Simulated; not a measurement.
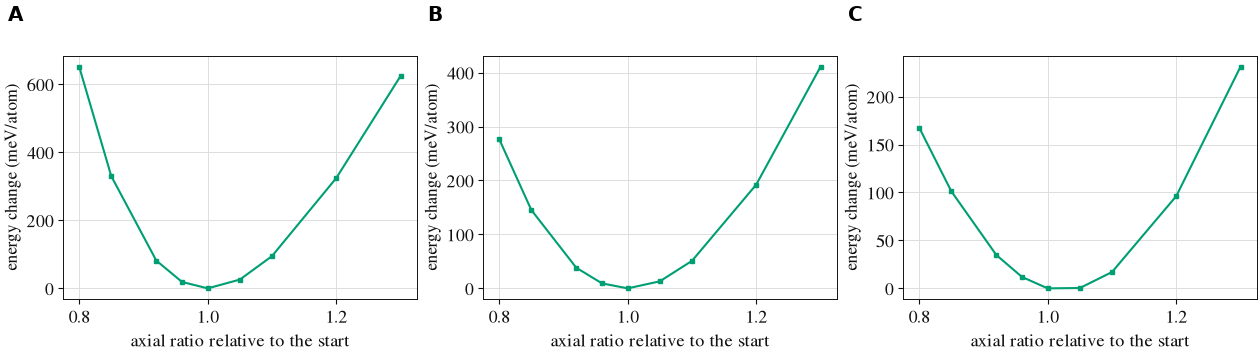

Each panel shows the energy change against relative axial ratio for one of these solids: Al₂O₃, P-3m1 (No. 164), 11.9 Å³/atom, path axial; CaF₂, P4/mmm (No. 123), 12.8 Å³/atom, path tetragonal; SnO₂, R-3m (No. 166), 14.5 Å³/atom, path axial.

How it was computed, with an electronic-structure code: deformation of a crystal at fixed volume, lengths along the axis scaled against those across it, fractional coordinates fixed, by plane-wave density functional theory with PAW datasets, free energies less that of the undisturbed cell, pressure positive in compression; scalar-relativistic. Level: LDA, no spin polarisation.

**Which panel belongs to which solid?**

A is Al₂O₃ (energy change from 0 meV/atom to 651 meV/atom); B is CaF₂ (energy change from 0 meV/atom to 411 meV/atom); C is SnO₂ (energy change from 0 meV/atom to 231 meV/atom).

For Al₂O₃, limits of the calculation: gap closes along the scan on a mesh chosen for the insulator; reference crystal is not relaxed; the atomic fractions, and in a volume scan the shape, are frozen while scaling, which makes layered, chain and framework solids too stiff.

For CaF₂, limits of the calculation: the atomic fractions, and in a volume scan the shape, are frozen while scaling, which makes layered, chain and framework solids too stiff.

For SnO₂, limits of the calculation: reference crystal is not relaxed; the atomic fractions, and in a volume scan the shape, are frozen while scaling, which makes layered, chain and framework solids too stiff.

Run times: 27 of the runs behind this (LDA single point; inputs of 3 to 5 atoms) took 4.3 to 24 s of wall time each (median 6 s), on one thread of AMD EPYC (Zen 3) or Intel Xeon at 2.5 GHz (Skylake/Cascade Lake). Launch command: `dft run input.yaml --threads 1 --pin off --max-ram 2560MiB --backend cpu --events-out ev --progress --plain --runs-dir out`. The hosts were shared, and the program was a development build.
